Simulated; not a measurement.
System: HCl, space group Cmc2_1 (No. 36), 4 atoms in the primitive cell, relaxed with r2SCAN+rVV10; a = 3.78 Å, b = 3.78 Å, c = 5.12 Å, α = 90.00°, β = 90.00°, γ = 80.90°. Starting point: PBE, built-in PAW set, no spin polarisation, no spin-orbit coupling, 4×4×4 k mesh, 420 eV cutoff, fixed occupations. Many-body step: G0W0 with empty bands 215, screening cutoff 120 eV and frequency treatment contour deformation.

In PBE the smallest gap over these k points is 5.79 eV, with direct gaps of 5.79 eV at Γ, 6.78 eV at Y and 7.14 eV at R.

> What does G0W0 give?

Over the k points that were corrected, the smallest gap goes from 5.79 eV in PBE (direct at Γ) to 8.76 eV in G0W0 (direct at Γ), a change of +2.97 eV (+51 %). Counted from the valence top, the lowest empty level moves by +2.97 eV at Γ, +3.57 eV at Y and +3.52 eV at R; over the 16 points that were corrected the shifts run from +2.97 to +3.88 eV: a spread of 0.91 eV on a mean of 3.50 eV, so one scissor shift doesn't describe this level. At Y two empty levels change order: the one that is lowest in PBE moves by +3.61 eV. The top filled level also moves against the valence top, by −0.14 eV at (−0.50, −0.50, 0.25). The quasiparticle weight (renormalisation factor) lies between 0.80 and 0.85 for the top filled and first empty levels.

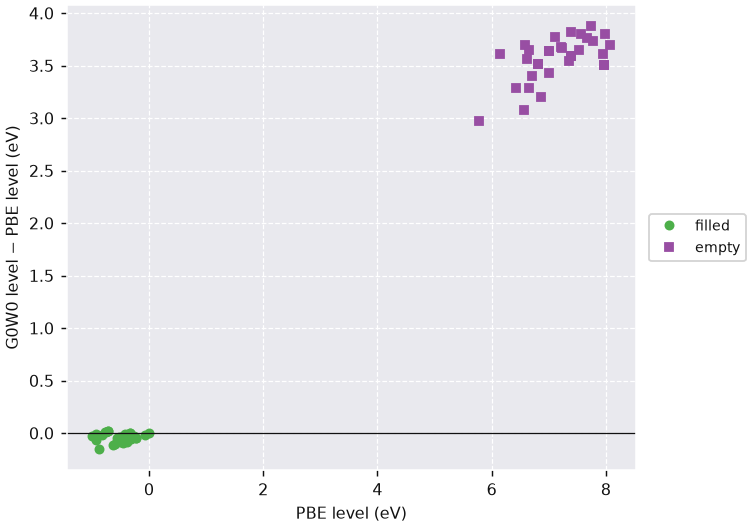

Change of each level from PBE to G0W0 against its PBE energy, both sets counted from their own valence top.

```
k point  PBE direct gap (eV)  G0W0 direct gap (eV)
      Γ                 5.79                  8.76
      Y                 6.78                 10.46
      R                 7.14                 10.65
```

The k mesh is coarse (spacing up to 0.42 Å⁻¹), so the values aren't converged. Bands, cutoffs and mesh are finite, so these values aren't at the basis limit.

Run time: the run behind this (4 atoms in its input) took 2.2 min on 2 threads of Arm Neoverse V1. Launch command: `dft run input.yaml --threads 2 --pin off --max-ram 2211MiB --backend cpu --events-out ev --progress --plain --runs-dir out`. The host was shared, and the program was a development build.
